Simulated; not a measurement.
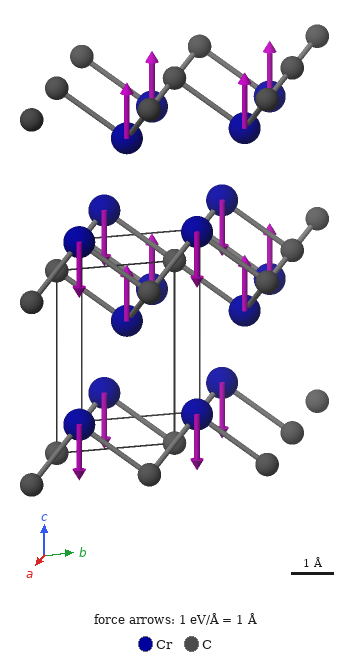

A changed version of a symmetric starting cell of Cr₂C (made from another compound by putting Cr in place of W), with the computed forces as purple arrows. Besides, all lengths are scaled by +3.8 % (volume +12.0 %). The picture is a ball-and-stick view of the cell of the calculation, repeated 2 × 2 × 2 with one cell outlined, seen slightly off an axis.

Method: DFT PBE, scalar-relativistic, plane waves, PAW. Set-up: plane-wave cutoff 420 eV; k-point mesh 18 × 18 × 10; occupations gaussian; smearing width 0.1 eV; no spin polarisation.

Q: Describe the distortion and the response.

A: The atoms keep their fractional coordinates. No relaxation follows. The starting cell wasn't computed here and needn't be at equilibrium, so the pressure needn't be due to the change alone. The pressure is −33.0 GPa (not all of it need come from the change, since the unchanged cell can be under pressure at this level too). The principal stresses (compression positive) are −34.7 GPa along c and −32.1 GPa across it. The largest forces, 1.4 eV/Å, act on 2 Cr atoms of the calculation's cell. Near-neighbour distances before and after: C–Cr 1.986 → 2.062 Å. The space group stays P-3m1 (No. 164).

The PBE single point behind this (3 atoms in its input) needed 5.6 s (wall time) on one thread (processor not recorded). Command: `dft run input.yaml --threads 1 --pin off --max-ram 1331MiB --backend cpu --events-out ev --progress --plain --runs-dir out`. The program was a development build.
